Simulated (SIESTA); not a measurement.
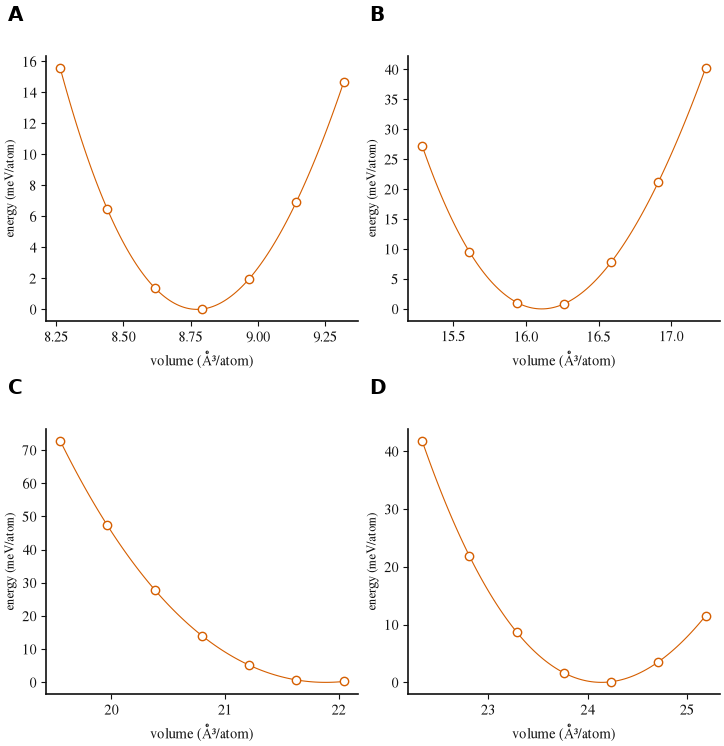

Each panel shows the energy against volume for one of these solids: BaO, Fm-3m (No. 225); HfH₂, I4/mmm (No. 139); TiPt, Pm-3m (No. 221); ZrS₂, P-3m1 (No. 164).

Computed with SIESTA 5.4.2: DFT in numerical atomic orbitals with pseudopotentials, no spin polarisation; energies at scaled volumes of the given cell, shape and fractions fixed, counted from the fit's minimum, third-order Birch-Murnaghan fit. Level: PBE.

Which panel belongs to which solid?

Answer. A is HfH₂ (energy from 0.01 meV/atom to 15.60 meV/atom, V0 8.774 Å³/atom, B0 153 GPa); B is TiPt (energy from 0.89 meV/atom to 40.31 meV/atom, V0 16.11 Å³/atom, B0 187 GPa); C is BaO (energy from 0.25 meV/atom to 72.83 meV/atom, V0 21.89 Å³/atom, B0 75.6 GPa); D is ZrS₂ (energy from 0.10 meV/atom to 41.85 meV/atom, V0 24.14 Å³/atom, B0 87.3 GPa).

For BaO, limits of the calculation: mulliken charges of long orbitals.

For HfH₂, limits of the calculation: mulliken charges of long orbitals; short basis over semicore shells; the atomic fractions, and in a volume scan the shape, are frozen while scaling, which makes layered, chain and framework solids too stiff.

For TiPt, limits of the calculation: mulliken charges of long orbitals; short basis over semicore shells; spin-orbit coupling left out, heavy elements.

For ZrS₂, limits of the calculation: mulliken charges of long orbitals; the atomic fractions, and in a volume scan the shape, are frozen while scaling, which makes layered, chain and framework solids too stiff.

Time and hardware: 4 timed runs behind this (PBE equation of state; inputs of 2 to 3 atoms) took 4.4 to 16 min of wall time each, on one thread of Arm Neoverse V1 or Intel Xeon Platinum 8259CL (Skylake/Cascade Lake). The hosts were shared, so the times are rough.
